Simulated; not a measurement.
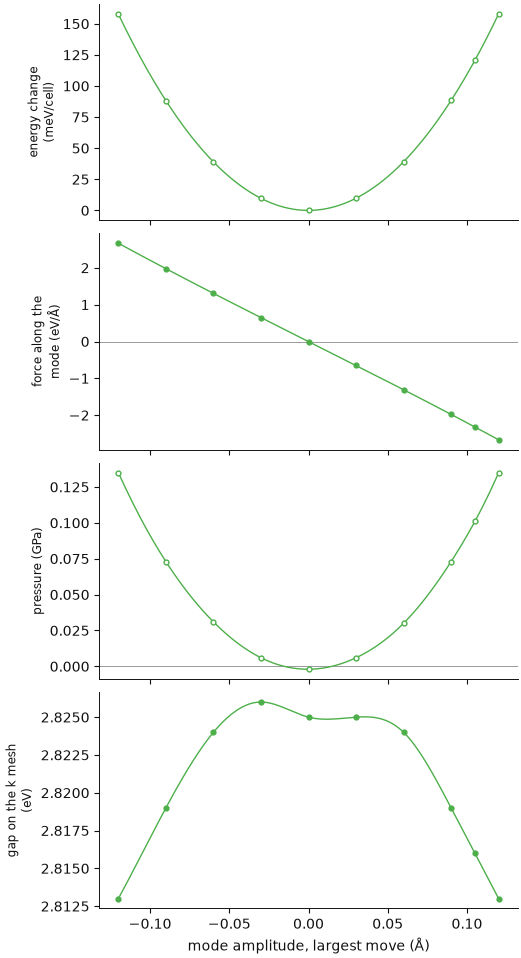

The plot gives the computed energy change, force along the mode, pressure and gap on the k mesh against mode amplitude for BaTiO₃, space group Amm2 (No. 38).

Starting cell:
```yaml
crystal:
  lattice:
    - [0.00000, -2.84248, -2.84801]
    - [-3.99514, 2.84248, -2.84801]
    - [3.99514, 2.84248, -2.84801]
  atoms:
    - { symbol: Ba, position: [0.99559, 0.99780, 0.99780] }
    - { symbol: Ba, position: [0.99559, 0.49780, 0.49780] }
    - { symbol: Ti, position: [0.48642, 0.99321, 0.49321] }
    - { symbol: Ti, position: [0.48642, 0.49321, 0.99321] }
    - { symbol: O, position: [0.50529, 0.75264, 0.75264] }
    - { symbol: O, position: [0.50529, 0.25264, 0.25264] }
    - { symbol: O, position: [0.50457, 0.75595, 0.25595] }
    - { symbol: O, position: [0.50457, 0.25595, 0.75595] }
    - { symbol: O, position: [0.01191, 0.00228, 0.50228] }
    - { symbol: O, position: [0.01191, 0.50228, 0.00228] }
```

Displacement pattern for amplitude 1 (x, y, z for each atom, in the order of the cell):
```json
{"atom": "Ba1", "x": "0.00", "y": "0.00", "z": "0.00"}
{"atom": "Ba2", "x": "0.00", "y": "0.00", "z": "0.00"}
{"atom": "Ti3", "x": "0.00", "y": "0.01", "z": "0.00"}
{"atom": "Ti4", "x": "0.00", "y": "0.01", "z": "0.00"}
{"atom": "O5", "x": "0.00", "y": "1.00", "z": "0.00"}
{"atom": "O6", "x": "0.00", "y": "1.00", "z": "0.00"}
{"atom": "O7", "x": "0.00", "y": "-0.53", "z": "-0.53"}
{"atom": "O8", "x": "0.00", "y": "-0.53", "z": "-0.53"}
{"atom": "O9", "x": "0.00", "y": "-0.54", "z": "0.54"}
{"atom": "O10", "x": "0.00", "y": "-0.54", "z": "0.54"}
```

How it was computed, with an electronic-structure code: a normal mode of the cell frozen into a crystal at growing amplitude, by plane-wave density functional theory with PAW datasets, free energies less that of the undisturbed cell, pressure positive in compression; scalar-relativistic. Level: r2SCAN+U, no spin polarisation.

- wave cutoff: 500 eV
- k mesh: 6×4×4
- occupations: Gaussian
- smearing width: 0.05 eV
- k shift: (0, 0, 0) (mesh steps)
- start: relaxed

Is the starting structure at a minimum along this coordinate?

Yes: the energy rises on both sides of the starting structure, which is therefore a minimum along this path.

How does the force along the mode vary with mode amplitude?

It falls from 2.67 eV/Å at mode amplitude −0.120 Å to −2.67 eV/Å at 0.120 Å, and changes sign near 0.000 Å.

How does the pressure vary with mode amplitude?

It goes from 0.135 GPa at mode amplitude −0.120 Å to 0.135 GPa at 0.120 Å, not monotonically, with a low of −0.002 GPa at 0.000 Å.

What happens to the gap?

It stays open and runs from 2.813 eV at mode amplitude −0.120 Å to 2.813 eV at 0.120 Å, with its largest value, 2.826 eV, at −0.030 Å.

What does the calculation give for the harmonic force constant k (E = k x²/2 near the start)?

21.6 eV/Å².

Run times: 10 of the runs behind this (r2SCAN+U single point; inputs of 10 atoms) needed 12 to 15 s of wall time each (median 13 s), on 2 threads of AMD EPYC 9R45 (Zen 5). Launch command: `dft run input.yaml --threads 2 --pin off --max-ram 5120MiB --backend cpu --events-out ev --progress --plain --runs-dir out`. The hosts were shared, so the times are rough. The program was a development build.
